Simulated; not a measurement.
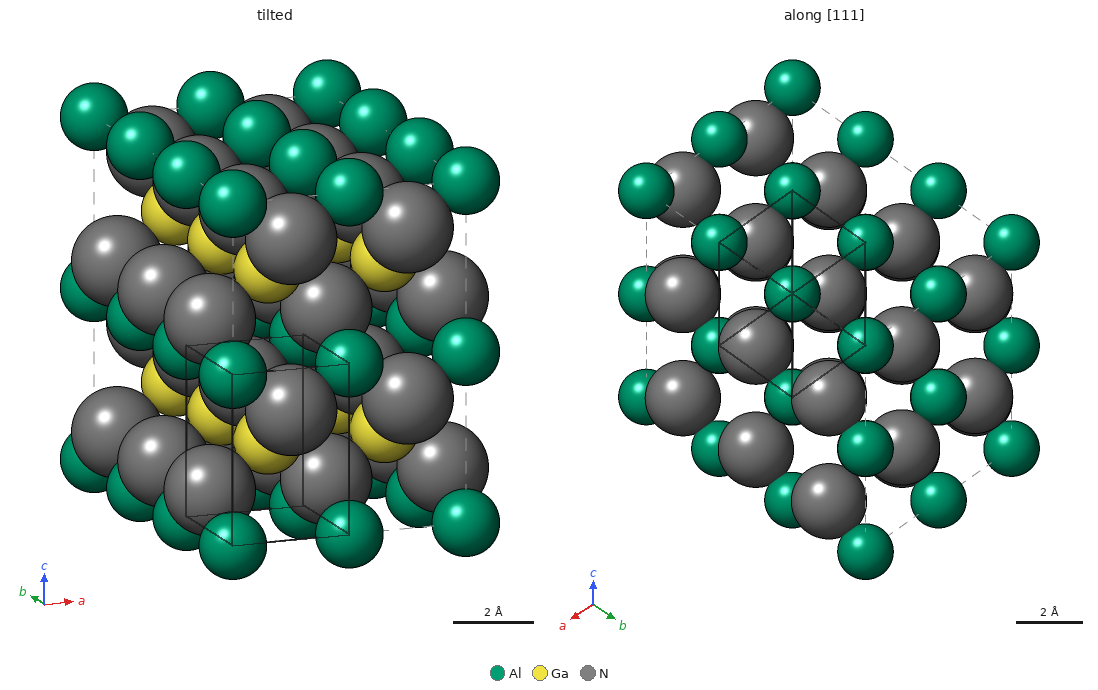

Space-filling model, viewed slightly off an axis and along [111]. The conventional unit cell (solid box) is repeated to 2×3×2 cells. Cell: a = 3.139 Å, b = 3.139 Å, c = 4.422 Å, α = 90.00°, β = 90.00°, γ = 90.00°.

This is AlGaN2. The atoms follow space group P-4m2 (No. 115); the Bravais lattice is primitive tetragonal. In the cell are 1 Al, 1 Ga, 2 N, which makes 1 formula unit. Al is coordinated by four N in a tetrahedral arrangement at about 1.9 Å. Around each Ga lie four N in a tetrahedral arrangement at about 1.9 Å. The N atoms are each bonded to two Al and two Ga in a tetrahedral arrangement (about 1.9 Å to Al, 1.9 Å to Ga).

It goes back to a structure listed in the Materials Project. The cell was then strained or its atoms displaced on purpose. The atoms were relaxed in a fixed cell with DFT r2SCAN, scalar-relativistic, plane waves, PAW.

The r2SCAN relaxation behind this (4 atoms in its input) needed 1.9 min of wall time on one thread of Intel Xeon Platinum 8559C (Emerald Rapids), with a peak memory of 0.66 GiB. The host was shared, and the program was a development build.
